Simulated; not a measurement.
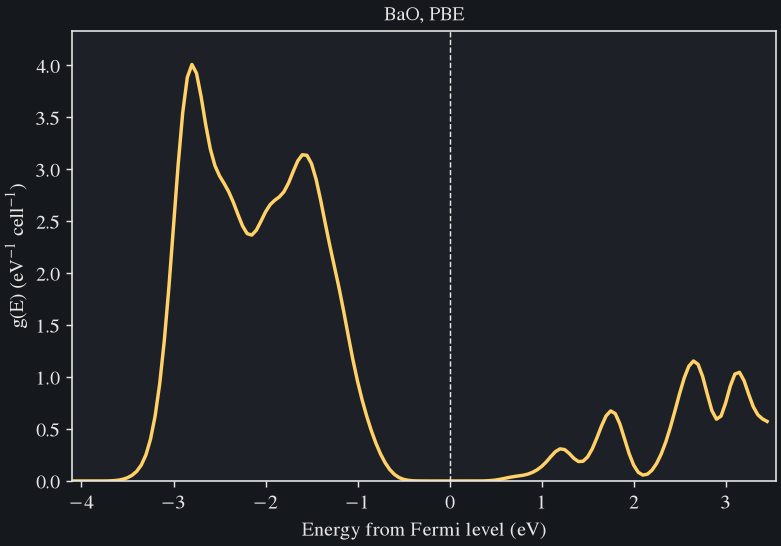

What does this figure show?

Density of states of BaO, space group Fm-3m, 2 atoms in the cell, hydrostatic strain −4.9%. Computed with an electronic-structure code: DFT, PBE, plane waves, PAW, no spin polarisation, 8×8×8 k mesh, 420 eV cutoff, Fermi-Dirac smearing of 0.02 eV. Energies are counted from the Fermi level. The curve is built from the levels of the k mesh with Gaussians 0.3 eV wide, which also blur the band edges.

There is a gap; over the k points computed it is 1.42 eV (direct among those points). The upper group of valence states starts about 2.6 eV under the valence-band top (which lies at −0.7 eV on this axis), with a gap beneath it; it holds about 6 electrons a cell. Within the window shown, the tallest peak of the filled states lies 2.1 eV under the valence-band top, at about 4 states per eV and cell.

The cell is at 17 GPa in this functional.

Cost: the PBE single point behind this (2 atoms in its input) took 0.61 s of wall time on 4 threads of Arm Neoverse V1. The host was shared, and the program was a development build.
